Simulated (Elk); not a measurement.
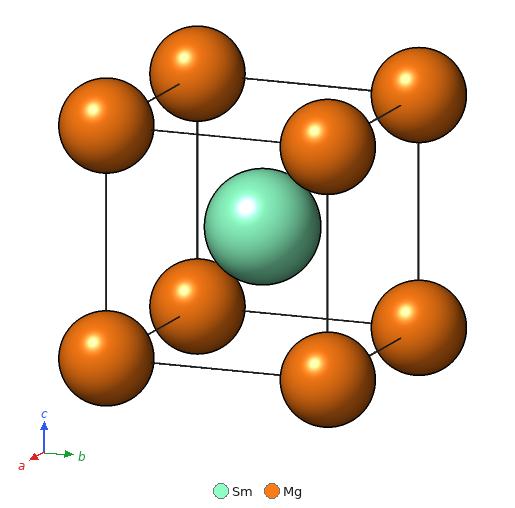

A spheres-only rendering, viewed slightly off an axis. One conventional unit cell is framed, with atoms on its boundary repeated.

Cell constants: a = 3.832 Å, b = 3.832 Å, c = 3.832 Å, α = 90.00°, β = 90.00°, γ = 90.00°.

### What composition does the cell have?

SmMg. The cell holds 1 Sm, 1 Mg, counting shared atoms by their share.

### Give the space group.

Pm-3m (No. 221), with Sm on 1b and Mg on 1a.

### Name the structure type.

Caesium chloride (CsCl, B2) type.

The structure comes from a structure as deposited in the Crystallography Open Database. Earlier steps of the study may have refined or changed the cell and positions. Elk was used for an electronic-structure calculation on it.

Run time: the Elk run behind this (2 atoms in its input) took 4 min (wall time) on one thread (processor not recorded).
